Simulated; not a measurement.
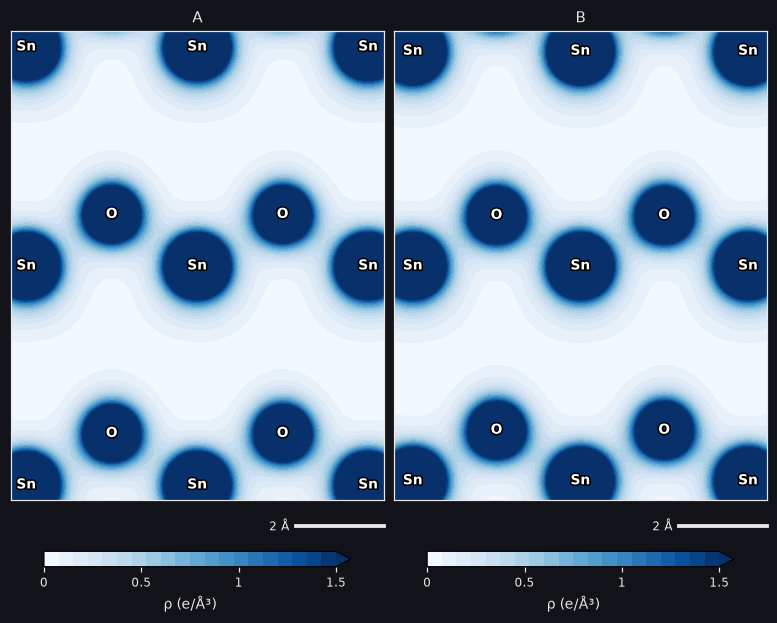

SnO. The valence electron density of two cells that differ in size, on the (010) plane of each (indices in the axes of the calculation cell), at one length scale and on one colour scale; one has 17.8 and the other 18.8 Å³ an atom.

Level of theory: Kohn-Sham DFT of a periodic cell, PBE, spin-orbit coupling, built-in PAW.

The density is the valence pseudo-density of a PAW calculation; it isn't the true density close to the nuclei.

The larger cell:

```xyz
4
Lattice="3.8885 0.0000 0.0000 0.0000 3.8885 0.0000 0.0000 0.0000 4.9828" Properties=species:S:1:pos:R:3 pbc="T T T"
Sn    1.9442    0.0000    3.8100
Sn    0.0000    1.9442    1.1728
O     0.0000    0.0000    0.0000
O     1.9442    1.9442    0.0000
```

The smaller cell: a = 3.814 Å, b = 3.814 Å, c = 4.887 Å, α = 90.00°, β = 90.00°, γ = 90.00°.

Q: Which panel shows the smaller cell, and what does the compression change?

A: Panel B is the smaller cell, by 6 % in volume. From the larger cell to the smaller, the shortest Sn–O contact goes from 2.27 to 2.23 Å, and the density at its midpoint from 0.43 to 0.47 e/Å³; the pressure goes from −1.6 to 3.6 GPa; the Kohn–Sham gap goes from 0.56 eV to 0.36 eV.

Timing: of two timed runs behind this (PBE single point with spin-orbit coupling; inputs of 4 atoms), the shorter took 46 s of wall time and the longer 47 s, on 2 threads of AMD EPYC (Zen 3). Launch command: `dft run input.yaml --threads 2 --pin off --max-ram 5120MiB --backend cpu --events-out ev --progress --plain --runs-dir out`. The hosts were shared with other jobs. The program was a development build.
